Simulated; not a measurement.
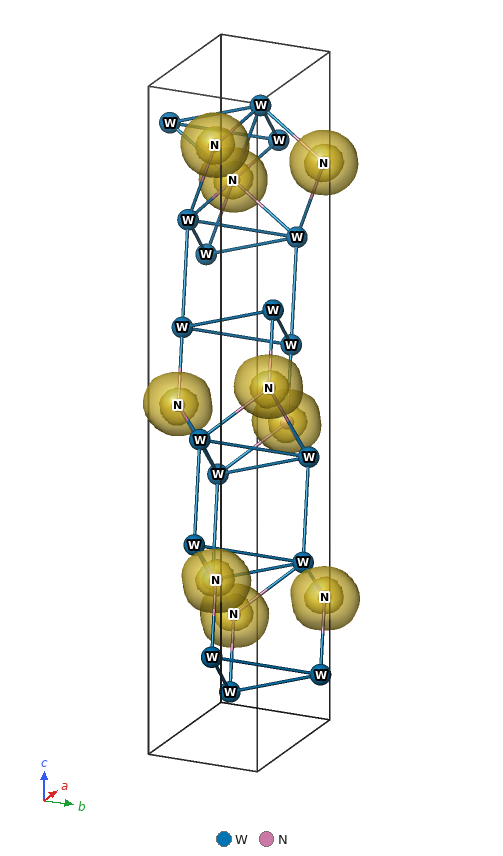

*W2N. Isosurface of the ELF at 0.7 (yellow), seen at an oblique angle. Core shells and regions of very low density are left out. Sticks mark near contacts.*

Space group Cm; a cell that goes back to a database of computed crystals (as listed there, or changed since), not necessarily the ambient phase; not relaxed (largest force 1.2 eV/Å); computed pressure about −2 GPa in this cell; computed without spin polarisation.

Level of theory: DFT PBEsol, scalar-relativistic, plane waves, PAW.

In a PAW calculation such maps are meaningful between the atoms, not at the nuclei.

```
CELL_PARAMETERS angstrom
-4.20370 -2.42701 0.00000
-1.40123 2.42701 0.00000
2.10185 1.21350 -17.45168
ATOMIC_POSITIONS crystal
W 0.13206 0.50000 0.26412
W 0.63206 0.00000 0.26412
W 0.20799 0.50000 0.41598
W 0.70799 0.00000 0.41598
W 0.37210 0.50000 0.07753
W 0.87210 0.00000 0.07753
W 0.46795 0.00000 0.60257
W 0.96795 0.50000 0.60257
W 0.29455 0.00000 0.92244
W 0.79455 0.50000 0.92244
W 0.04550 0.50000 0.75766
W 0.54550 0.00000 0.75766
N 0.42003 0.50000 0.84005
N 0.92002 0.00000 0.84005
N 0.42802 0.50000 0.18937
N 0.92802 0.00000 0.18937
N 0.41203 0.00000 0.49073
N 0.91203 0.50000 0.49073
```

### Describe the localisation domains.

At this value the surface marks out six regions wrapped around N (the valence shell of each), counted in one cell of 18 atoms. Regions shared between cells count once. Profiles from the grid: W–N (1.95 Å): the ELF peaks at about 0.85 in the valence shell of N, 0.6 Å from its nucleus, and is about 0.35 at the midpoint. W–W (2.65 Å): the ELF peaks at about 0.65 between the atoms.

### Does the calculation give a band gap?

It has no gap at the Fermi level in this calculation; for some compounds with open d or f shells that is a failure of the functional, or of the magnetic order tried, and not a property.

The PBEsol single point behind this (9 atoms in its input) needed 55 s of wall time on 2 threads of Intel Xeon Platinum 8488C (Sapphire Rapids), with a peak memory of 1.2 GiB. The command was `dft run input.yaml --threads 2 --pin off --max-ram 5120MiB --backend cpu --events-out ev --progress --plain --runs-dir out`. The host was shared, so the time is rough. The program was a development build.
